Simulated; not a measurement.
System: RbBr (space group Fm-3m).

Calculation: all-electron LAPW DFT, no spin polarisation; energies at scaled volumes of the given cell, shape and fractions fixed, counted from the fit's minimum, third-order Birch-Murnaghan fit. All runs: no spin polarisation.

| setting | value |
| --- | --- |
| k mesh | 7×7×7 |
| occupations | Fermi–Dirac |
| smearing width | 0.05 eV |
| potentials | all electron LAPW, scalar relativistic |

Describe the result: the energy against volume, with one curve for each functional. The cases: r2SCAN; PBEsol.

The fitted equilibrium volumes, smallest first, are PBEsol 40.074, r2SCAN 41.516 Å³/atom. The fitted bulk moduli, smallest first, are PBEsol 13.9, r2SCAN 14.0 GPa.

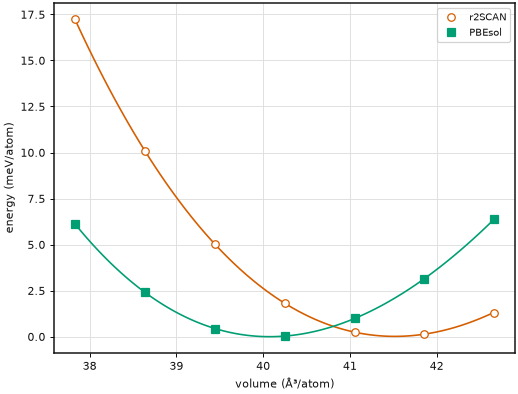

Time and hardware: of two timed runs behind this (inputs of 2 atoms), the shorter took 35 s of wall time and the longer 47 s, on one thread of Arm Neoverse V1. The hosts were shared, so the times are rough. The program was a development build.
